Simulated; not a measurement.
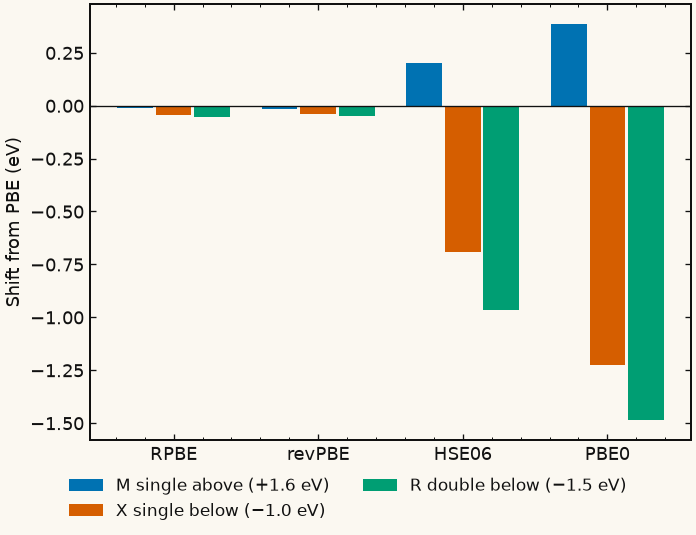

Levels near the Fermi level of CsCl-type PdIn, space group Pm-3m (No. 221), 2 atoms in the cell (cubic a = 3.272 Å), a metal, by five methods on one cell, as shifts from PBE. Each level is counted from the Fermi level of its run and named by k point, degeneracy (spin aside) and side; the legend gives its PBE energy. The cell is at 4 GPa in PBE.

**Which method departs most from PBE, and how?**

PBE0: it moves M single above by +0.39 eV, X single below by −1.22 eV and R double below by −1.49 eV. Exact exchange pushes filled levels down from the Fermi level and so widens the occupied bands.

```
method  M single above (eV)  X single below (eV)  R double below (eV)
   PBE                 1.57                −1.00                −1.54
  RPBE                 1.56                −1.04                −1.59
revPBE                 1.56                −1.04                −1.58
 HSE06                 1.77                −1.69                −2.50
  PBE0                 1.96                −2.22                −3.02
```

Settings. PBE: built-in PAW, 8×8×8 k mesh, 420 eV cutoff, Gaussian smearing of 0.011 eV. RPBE: built-in PAW, 8×8×8 k mesh, 420 eV cutoff, Fermi-Dirac smearing of 0.05 eV. revPBE: built-in PAW, 8×8×8 k mesh, 420 eV cutoff, Fermi-Dirac smearing of 0.05 eV. HSE06: built-in PAW, 6×6×6 k mesh, 420 eV cutoff, Fermi-Dirac smearing of 0.05 eV. PBE0: built-in PAW, 6×6×6 k mesh, 420 eV cutoff, Fermi-Dirac smearing of 0.05 eV. No run carries moments or holds spin-orbit coupling.

Spin-orbit coupling is left out, which matters for In. The cell comes from a database of computed structures, and whether it is the stable form of this composition wasn't checked. RPBE, revPBE, HSE06 and PBE0: the PAW data sets were made with another functional. HSE06 and PBE0: the k mesh is thin for exact exchange. PBE0: unscreened exact exchange wrongly thins out the states at the Fermi level of a metal. The meshes or smearings differ, which moves the Fermi levels.

Wall time of the runs with 2 atoms in the input: PBE single point, 0.66 s on 2 threads; revPBE band structure, 1.6 s on 2 threads; RPBE band structure, 1.7 s on 2 threads; HSE06 single point, 19 s on one NVIDIA H100 GPU, with 2 threads; PBE0 single point, 33 s on one NVIDIA H100 GPU, with 2 threads. They ran on 2 threads of AMD EPYC 7R13 (Zen 3) or Arm Neoverse V2, plus one NVIDIA H100 GPU for 2 of the runs. Each time covers all that its run computed. The hosts were shared with other jobs. The program was a development build.
